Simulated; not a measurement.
## Single-point calculation, with input and output: Co$_{4}$NiSi$_{8}$ (part 1 of 3)

The run: single-point calculation of Co$_{4}$NiSi$_{8}$ (slab, 13 atoms in the cell). Method and program: DFT PBEsol, scalar-relativistic, plane waves, PAW, spin-polarised.

The structure derives from an entry of the Crystallography Open Database. It belongs to a series of runs on one base structure; here: Ni lifted by +0.70 A from its best place. Figures and captions count atoms from 1; the log counts them from 0 in places.

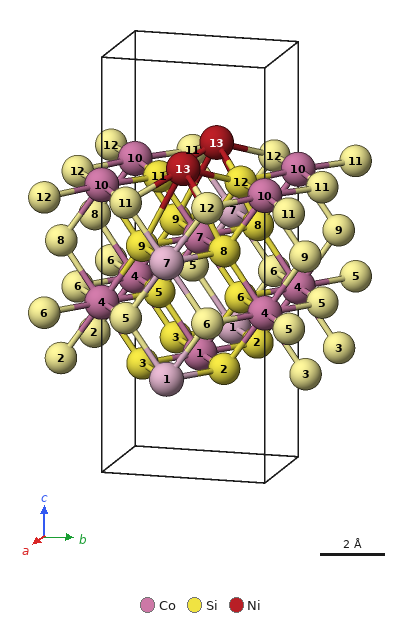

*The input geometry (ball-and-stick view of the cell of the calculation, with the vacuum cut short, seen slightly off an axis; neighbours outside the cell are drawn fainter; atoms are numbered from 1 in the order of the input). An atom can appear more than once, as a periodic image.*

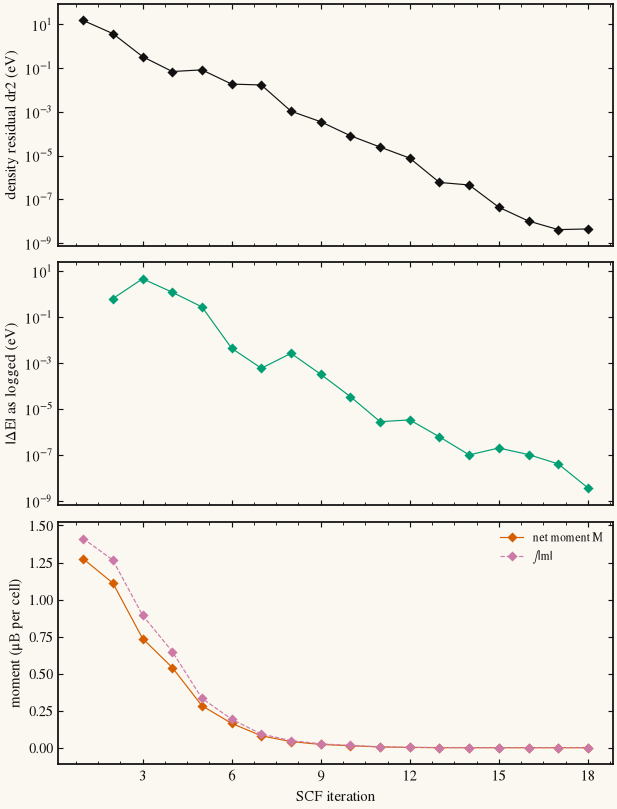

*Convergence of the self-consistent field: density residual dr2, size of the energy change and magnetic moment against the SCF iteration.*

The residual falls almost steadily, with no more than small rises. The net moment goes from 1.3 to 0.0 μB per cell, and ∫|m| falls to zero.

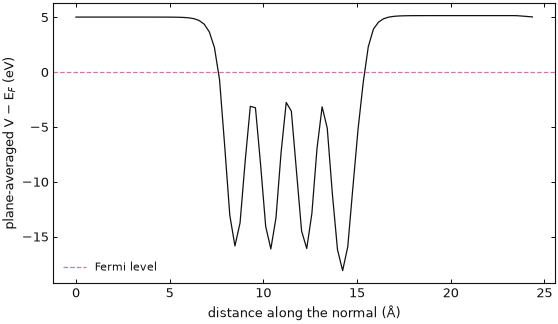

*Plane average of the electrostatic potential energy of an electron across the cell, from the Fermi level.*

The vacuum level lies 5.16 eV above the Fermi level on the upper side and 5.02 eV on the lower.

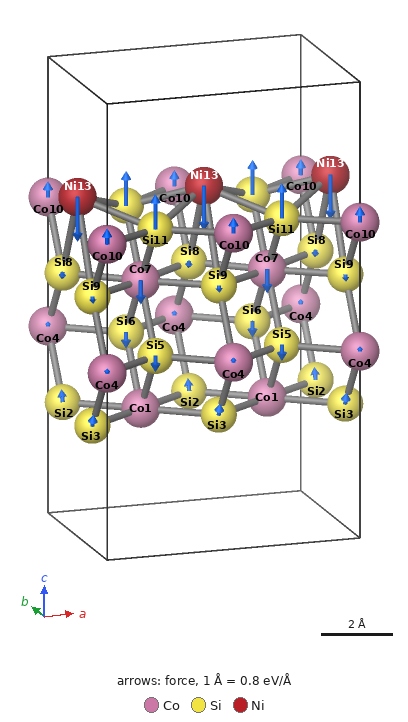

*Forces on the atoms as blue arrows (ball-and-stick view of the 2 × 1 repeat of the cell, with the vacuum cut short, seen slightly off an axis; atoms are numbered from 1 in the order of the input); the smallest are left out.*

The largest act on Ni13 (1.05 eV/Å); Si11, Si12 (0.82 eV/Å); Co7 (0.56 eV/Å); Si5, Si6 (0.38 eV/Å), among others. The geometry is not a stationary point of this energy.

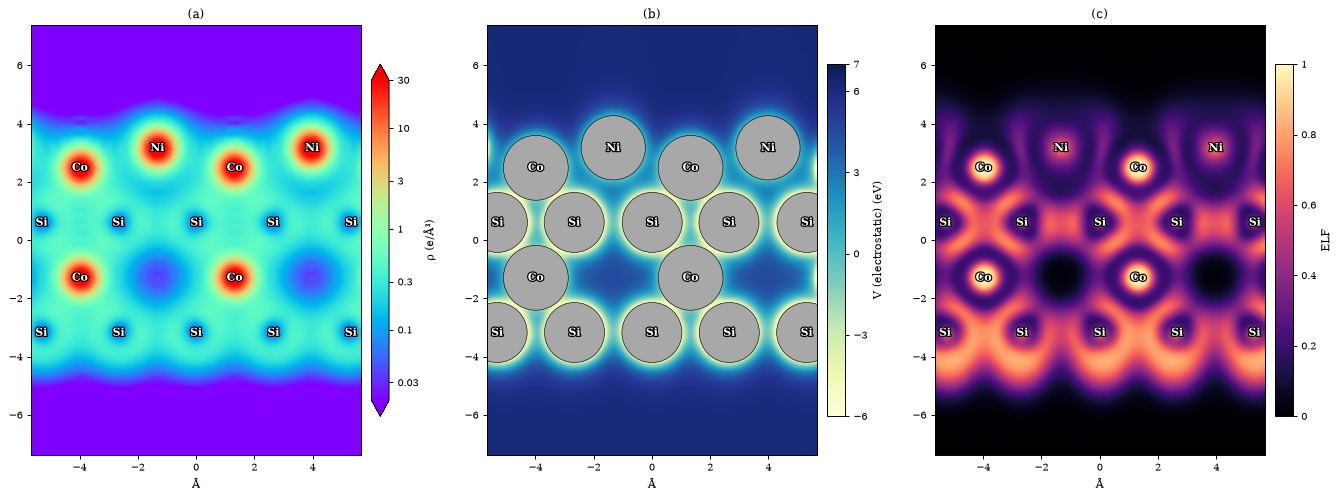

*(a) valence pseudo-density; (b) electrostatic potential (local pseudopotential plus Hartree) felt by an electron; (c) electron localisation function on the (100) plane of the calculation cell, a cut from vacuum to vacuum. Grey discs, where drawn, cover atomic cores.*

Atoms in the plane: Si, Co and Ni. Co–Si (2.30 Å): ρ is about 0.5 e/Å³ halfway; the ELF is about 0.50 at the midpoint. The density dies away to nearly zero in the vacuum. The strong features right at Co and Ni lie inside the PAW spheres (semicore, d or f shells) and say nothing about bonding. The fields are those of the smooth PAW valence density.

The input that produced these results follows, with the program's output.

### Input file
```yaml
crystal:
  lattice:
    - [3.7565103964, 0.0, 0.0]
    - [0.0, 5.3125079497, 0.0]
    - [0.0, 0.0, 24.6347655945]
  atoms:
    - { symbol: Co, position: [0.5, 0.5, 0.3450408313] }
    - { symbol: Si, position: [0.0, 0.75, 0.3450408313] }
    - { symbol: Si, position: [0.0, 0.25, 0.3450408313] }
    - { symbol: Co, position: [0.0, 0.0, 0.4212849178] }
    - { symbol: Si, position: [0.5, 0.25, 0.4212849178] }
    - { symbol: Si, position: [0.5, 0.75, 0.4212849178] }
    - { symbol: Co, position: [0.5, 0.5, 0.4968790201] }
    - { symbol: Si, position: [0.0, 0.7520075772, 0.4984957587] }
    - { symbol: Si, position: [0.0, 0.2479924228, 0.4984957587] }
    - { symbol: Co, position: [0.0, 0.0, 0.5745077798] }
    - { symbol: Si, position: [0.5, 0.2493189577, 0.5717684648] }
    - { symbol: Si, position: [0.5, 0.7506810423, 0.5717684648] }
    - { symbol: Ni, position: [0.0, 0.5, 0.6023890939], spin: 2.0 }
basis:
  ecutwfc: 420
kpoints:
  mp_grid: { grid: [8, 6, 1] }
hamiltonian:
  xc: pbesol
scf:
  occupations: { method: gaussian, width: 0.1 }
output:
  forces: true
  stress: true
  eigenvalues: true
  populations: true
  write_density: true
  write_potential: true
  elf: true
  volumetric_format: npy
magnetization:
  spin_polarized: true
efield:
  axis: 3
  dipole_correction: true
  ramp_width: 0.04
```

Run as:
```bash
dft run input.yaml --threads 4 --pin off --max-ram 10240MiB --backend cpu --events-out ev --progress --plain --runs-dir out
```

### Log
```
Engine: dft, aarch64-unknown-linux-gnu
Pseudopotentials: kind: paw
Pseudopotential: Co, paw, valence charge 17, recommended cutoff 420 eV (normal), Co.paw
Pseudopotential: Si, paw, valence charge 4, recommended cutoff 420 eV (normal), Si.paw
Pseudopotential: Ni, paw, valence charge 18, recommended cutoff 420 eV (normal), Ni.paw
Functional definition: PBEsol
  exchange = pbesol_x
  correlation = pbesol_c
Crystal: 13 atoms, lattice volume = 491.623 Å³
Basis set: ecut = 420 eV, 9615 PW (Γ), exchange–correlation on 54×72×360 points (8 copies of the dense FFT grid, shifted against one another)
Bands: 73, of which v1, the nominal top of the filled ones, is band 59 counted from 1 (58 counted from 0)
Symmetry: 4 space group operations
k-points: 20 of 48
Non-local potential: Co, projectors of the file, l = 0: 3, l = 1: 2, l = 2: 3, l = 3: 1
Non-local potential: Si, projectors of the file, l = 0: 2, l = 1: 2, l = 2: 2
Non-local potential: Ni, projectors of the file, l = 0: 3, l = 1: 2, l = 2: 3, l = 3: 1
PAW form: soft (Blöchl's): semilocal exchange-correlation on the pseudo side does not see the compensation charge
PAW frozen core: Co, regenerated for the run's functional, and the local potential with it (the file was generated under x = pbe(κ = 0.804, μ = 0.2195149727645171), c = pbe(β = 0.06672455060314922))
PAW frozen core: Si, regenerated for the run's functional, and the local potential with it (the file was generated under x = pbe(κ = 0.804, μ = 0.2195149727645171), c = pbe(β = 0.06672455060314922))
PAW frozen core: Ni, regenerated for the run's functional, and the local potential with it (the file was generated under x = pbe(κ = 0.804, μ = 0.2195149727645171), c = pbe(β = 0.06672455060314922))
PAW one-centre angular grid: Co, 590 points (default); XC on 64 Gauss nodes
PAW one-centre angular grid: Si, 110 points (default); XC on 64 Gauss nodes
PAW one-centre angular grid: Ni, 590 points (default); XC on 64 Gauss nodes
Initial density: superposition of atomic densities (neutral atoms: chi_scale 0, normalization atom)
Starting moments: Σ|m| = 2 μB on 1 of 13 sites
Initial wavefunctions: pseudopotential atomic-orbital guess
Functional: x = pbesol(κ = 0.804, μ = 0.12345679012345678), c = pbesol(β = 0.046)
```

Time and hardware: the PBEsol single point behind this (13 atoms in its input) took 91 s of wall time on 4 threads of Arm Neoverse V2, with a peak memory of 1.8 GiB. The host was shared, and the program was a development build.
